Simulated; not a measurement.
**Energy of Al3Cu2 along a strain of the cell**

System: Al3Cu2 (P-1, 5 atoms in the cell).
Method: DFT LDA, scalar-relativistic, plane waves, PAW, PAW set soft_1, no spin polarisation.

The 7 runs differ only in the geometry, by a strain of the cell at fixed fractional positions. Against run 4, the strain is εxx = −0.5 η, εyy = −0.5 η and εzz = η. The structure derives from a Materials Project entry.

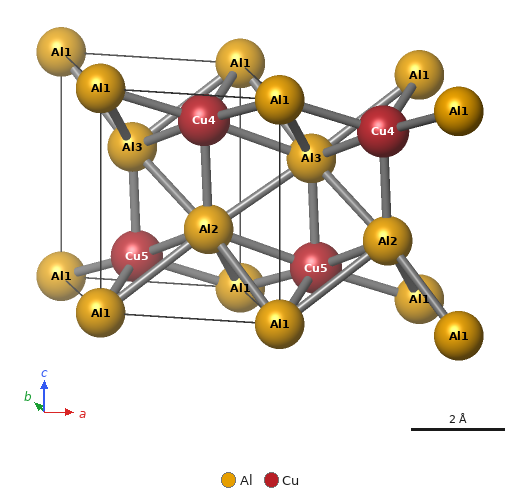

Figure 1. The structure of run 4 (ball-and-stick view of the cell of the calculation, set on other vectors, repeated 2 × 1 × 1, seen slightly off an axis; atoms are numbered from 1 in the order of the input).

**Input of run 4**
```yaml
crystal:
  lattice:
    - [4.0557157516, 0.0, 0.0]
    - [-2.0278578758, 3.5123528714, 0.0]
    - [0.0, 0.0, 4.9315479608]
  atoms:
    - { symbol: Al, position: [0.0, 0.0, 0.0] }
    - { symbol: Al, position: [0.3455697567, 0.6666666667, 0.3508928116] }
    - { symbol: Al, position: [0.6544302433, 0.3333333333, 0.6491071884] }
    - { symbol: Cu, position: [0.3130163276, 0.6666666667, 0.841587066] }
    - { symbol: Cu, position: [0.6869836724, 0.3333333333, 0.158412934] }
basis:
  ecutwfc: 520.0
kpoints:
  mp_grid: { grid: [12, 12, 8] }
hamiltonian:
  xc: lda
  pseudopotentials: { kind: paw, paw: { folder: soft_1 } }
scf:
  occupations: { method: gaussian, width: 0.15 }
output:
  forces: true
  stress: true
  eigenvalues: true
```

Command:
```bash
dft run input.yaml --threads 4 --pin off --max-ram 8192MiB --backend cpu --events-out ev --progress --plain --runs-dir out
```

Lattice vectors (Å) and fractional positions of run 4:
```
   4.055716    0.000000    0.000000
  -2.027858    3.512353    0.000000
   0.000000    0.000000    4.931548
Al  0.000000  0.000000  0.000000
Al  0.345570  0.666667  0.350893
Al  0.654430  0.333333  0.649107
Cu  0.313016  0.666667  0.841587
Cu  0.686984  0.333333  0.158413
```

Run 2 differs from it as follows:
```diff
-    - [4.0557157516, 0.0, 0.0]
-    - [-2.0278578758, 3.5123528714, 0.0]
-    - [0.0, 0.0, 4.9315479608]
+    - [4.1504167144, 0.0, 0.0]
+    - [-2.0752083572, 3.594366311, 0.0]
+    - [0.0, 0.0, 4.701244671]
```

**Results, with one run withheld**

| run | strain parameter η (%) | free energy per atom, from the lowest run given (meV) | pressure (GPa) |
| --- | --- | --- | --- |
| 1 | −7.0000 | 72.17 | 3.48 |
| 2 | −4.6700 | ? | ? |
| 3 | −2.3300 | 6.56 | 0.76 |
| 4 | 0.0000 | 0.00 | 0.33 |
| 5 | 2.3300 | 7.87 | 0.58 |
| 6 | 4.6700 | 27.07 | 1.31 |
| 7 | 7.0000 | 55.36 | 2.44 |

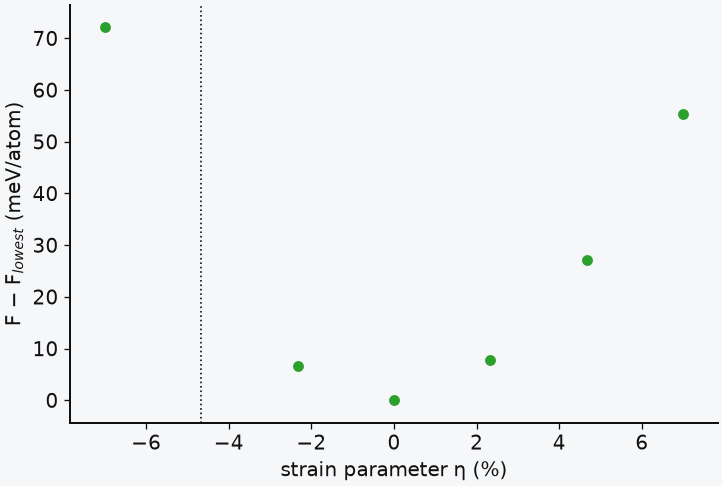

Figure 2. Free energy per atom of the runs given; the dotted line marks run 2.

Estimate the energy of run 2 from the others.

A cubic polynomial in the coordinate, fitted to the 6 runs given, misses them by at most 0.09 meV per atom. With x = η − 0.7783, it reads F = 1.2191 + 2.4148 x + 1.2205 x² − 0.033776 x³ (meV per atom). At run 2 it gives 29.75 meV per atom, and the run itself gives 29.98. The fit has its minimum at η = −0.1734 %.

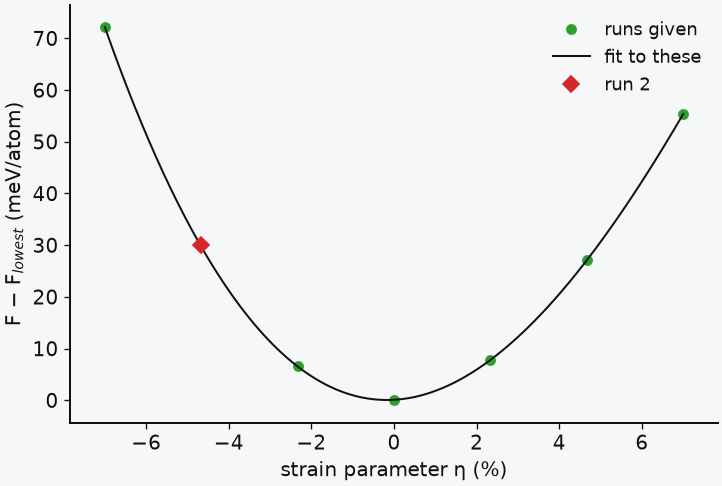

Figure 3. The fit and the withheld run.

**Output, shortened to warnings, some set-up lines, iterations and results (run 2)**
```
Warning: [file] the record states the generating functional pbe (its physics header spells it `PBE`), which answers neither for hamiltonian.xc's functional nor for the lda family's — results may be inconsistent (PPs are generated against a specific XC)
Warning: [file] the record states the generating functional pbe (its physics header spells it `PBE`), which answers neither for hamiltonian.xc's functional nor for the lda family's — results may be inconsistent (PPs are generated against a specific XC)
Basis set: ecut = 520 eV, 1907 PW (Γ)
Symmetry: 2 space group operations
k-points: 580 of 1152
Initial density: superposition of atomic densities (chi_scale 0.1, normalization cell, long waves kept (reshape's long-wave potential 0.00 eV rms))
[...]
SCF iter   1: F=—  HF=-14657.528202 eV  |F-HF|=—  |Δ(HF+E_count)|=         —  Δρ=3.47e-1  dr2=5.72e1  ethr=3.10e-3  ⟨swp⟩=6.3  Hψ=73940  notcnv=0
SCF iter   2: F=—  HF=-14651.997740 eV  |F-HF|=—  |Δ(HF+E_count)|=    5.53e0  Δρ=9.82e-2  dr2=5.76e0  ethr=3.10e-3  ⟨swp⟩=2.9  Hψ=39152  notcnv=0  defer=483
SCF iter   3: F=—  HF=-14651.093801 eV  |F-HF|=—  |Δ(HF+E_count)|=   9.04e-1  Δρ=5.18e-2  dr2=1.76e0  ethr=3.10e-3  ⟨swp⟩=2.0  Hψ=23982  notcnv=0  defer=508
SCF iter   4: F=—  HF=-14650.854652 eV  |F-HF|=—  |Δ(HF+E_count)|=   2.39e-1  Δρ=1.13e-2  dr2=1.35e-1  ethr=3.10e-3  ⟨swp⟩=2.2  Hψ=24771  notcnv=0  defer=508
SCF iter   5: F=—  HF=-14650.853059 eV  |F-HF|=—  |Δ(HF+E_count)|=   1.59e-3  Δρ=2.51e-3  dr2=3.11e-3  ethr=2.88e-4  ⟨swp⟩=2.0  Hψ=31280  notcnv=0  defer=511
SCF iter   6: F=—  HF=-14650.853803 eV  |F-HF|=—  |Δ(HF+E_count)|=   7.44e-4  Δρ=5.70e-4  dr2=1.96e-4  ethr=6.62e-6  ⟨swp⟩=2.1  Hψ=28830  notcnv=0  defer=511
SCF iter   7: F=—  HF=-14650.853744 eV  |F-HF|=—  |Δ(HF+E_count)|=   5.85e-5  Δρ=8.58e-5  dr2=1.48e-5  ethr=4.18e-7  ⟨swp⟩=2.0  Hψ=28816  notcnv=0  defer=511
SCF iter   8: F=—  HF=-14650.853740 eV  |F-HF|=—  |Δ(HF+E_count)|=   4.54e-6  Δρ=5.19e-5  dr2=2.04e-6  ethr=3.14e-8  ⟨swp⟩=2.3  Hψ=24853  notcnv=0  defer=511
SCF iter   9: F=-14650.853739 eV  HF=-14650.853739 eV  |F-HF|=2.65e-8  |Δ(HF+E_count)|=   3.45e-7  Δρ=6.68e-6  dr2=5.37e-8  ethr=2.13e-10  ⟨swp⟩=8.0  Hψ=85004  notcnv=0
SCF 1 converged in 9 iterations: F = -14650.853739 eV  dr2 = 5.37e-8
SCF converged after 9 iterations
Free energy (F): -14650.853739 eV
Harris-Foulkes:  -14650.853739 eV  (|F-HF|=2.65e-8)
Internal energy: -14650.838436 eV  (E = F + TS)
E sigma→0 (E₀):  -14650.846088 eV
Entropy (-TS):   -0.015303 eV (-3.061 meV/atom)
Fermi energy:    11.403544 eV
--- Per-component energies (eV) ---
  E_band       = -928.064326
  E_kinetic    = 602.440469
  E_local      = -12421.896658  (includes V_loc(G=0)·N_el)
  E_nonlocal   = 1805.125478
  E_hartree    = 5420.746241
  E_xc         = -254.938596
  E_vxc        = -273.544340  (∫ρ·V_xc dr)
  E_paw        = -4818.648139  (= ΣΔE_a)
  E_vpaw       = -1481.700000  (= ΣTr[D̂ρ^β])
  E_aug_tail   = 0.000645  (compensation charges beyond the density's cutoff)
  E_ewald      = -4984.734349
  E_core_change = 1.066472  (= ΣΔE_core)
  E_smearing   = -0.015303  (= −TS)
  E_closure    = 0.000000  (closes the sum)
  Σ components = -14650.853739   (vs F -14650.853739, Δ=0.00e0)
--- Forces (eV/Å), atoms counted from 1 ---
  atom   1  Al     0.00000000     0.00000000     0.00000000
  atom   2  Al    -0.01595113     0.02629357    -0.07336984
  atom   3  Al     0.01595113    -0.02629357     0.07336984
  atom   4  Cu     0.17343790    -0.00289932     0.27713886
  atom   5  Cu    -0.17343790     0.00289932    -0.27713886
  max |Σ_I F_I| component: 0.00e0 eV/Å
--- Stress (GPa, compression-positive) ---
       -2.888809      -1.153653       0.598943
       -1.153653      -3.802759      -0.041546
        0.598944      -0.041546      12.073136
  P = ⅓ Tr σ = 1.7939 GPa (17.939 kbar)
```

The program warns: the PAW datasets were made with another functional.

Timing: 7 timed runs behind this (LDA single point; inputs of 5 atoms) needed 22 to 26 s of wall time each (median 23 s), on 4 threads of AMD EPYC 7R43 (Zen 3). The hosts were shared with other jobs. The program was a development build.
